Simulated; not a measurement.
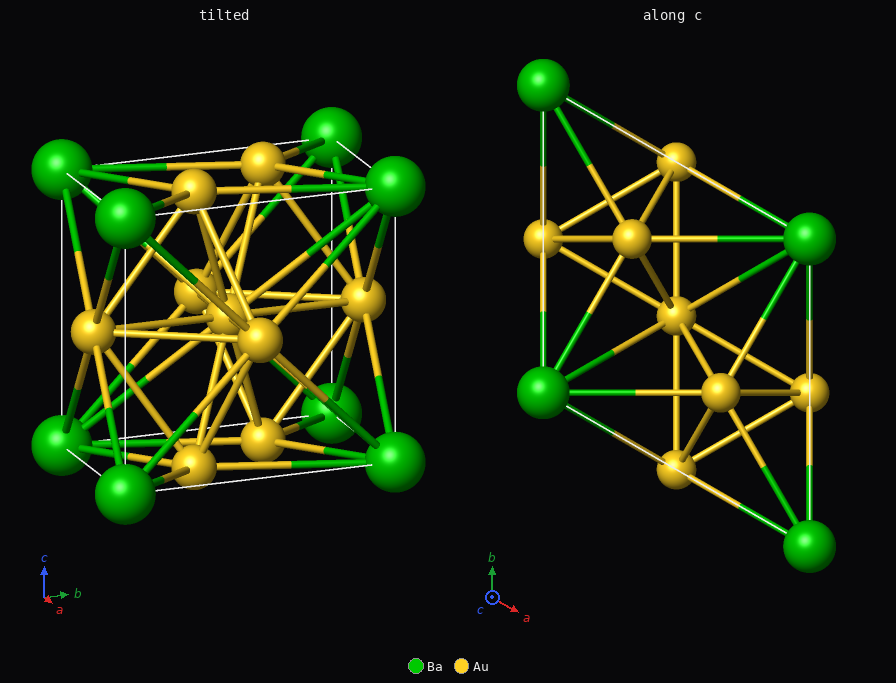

An orthographic ball-and-stick view of the structure, slightly off an axis and along the c axis. The conventional unit cell is drawn as a box.

BaAu5, CaCu₅ type, space group P6/mmm (No. 191), a = 5.854 Å, b = 5.854 Å, c = 4.608 Å, α = 90.00°, β = 90.00°, γ = 120.00°. Its origin is a structure as deposited in the Crystallography Open Database. Earlier steps of the study may have refined or changed the cell and positions. The program was used for an electronic-structure calculation on it.

This one geometry was computed with an electronic-structure code (DFT, plane waves, PAW) at four levels of theory: r2SCAN, PBE with spin-orbit coupling, PBE and LDA.

Which level gives the highest pressure at this volume, and what does that say about its equilibrium volume?

Highest: PBE (0.0 GPa), which points to the largest equilibrium volume. Lowest, with the smallest volume: LDA (-8.5 GPa). Levels within 0.5 GPa of each other can't be told apart.

How does the band gap change with the level of theory?

All levels give a metal.

Collect the results in a table.

| level | cutoff (eV) | k-mesh of the run's cell | gap (eV) | pressure (GPa) |
| --- | --- | --- | --- | --- |
| r2SCAN | 500 | 9×9×8 | metal | -2.2 |
| PBE with spin-orbit coupling | 420 | 9×9×8 | metal | -1.1 |
| PBE | 420 | 9×9×8 | metal | 0.0 |
| LDA | 420 | 9×9×8 | metal | -8.5 |

Gaps are taken on the k-mesh, the band path or extra points of each run.

Wall-clock times with 6 atoms in the input: LDA single point, 1.9 min; PBE single point, 2.8 min; r2SCAN single point, 2.9 min; PBE single point with spin-orbit coupling, 7.8 min. They ran on one thread of Intel Xeon Platinum 8375C (Ice Lake) or Intel Xeon Platinum 8488C (Sapphire Rapids). The times give a sense of scale, and aren't a controlled comparison. The hosts were shared, so the times are rough. The program was a development build.
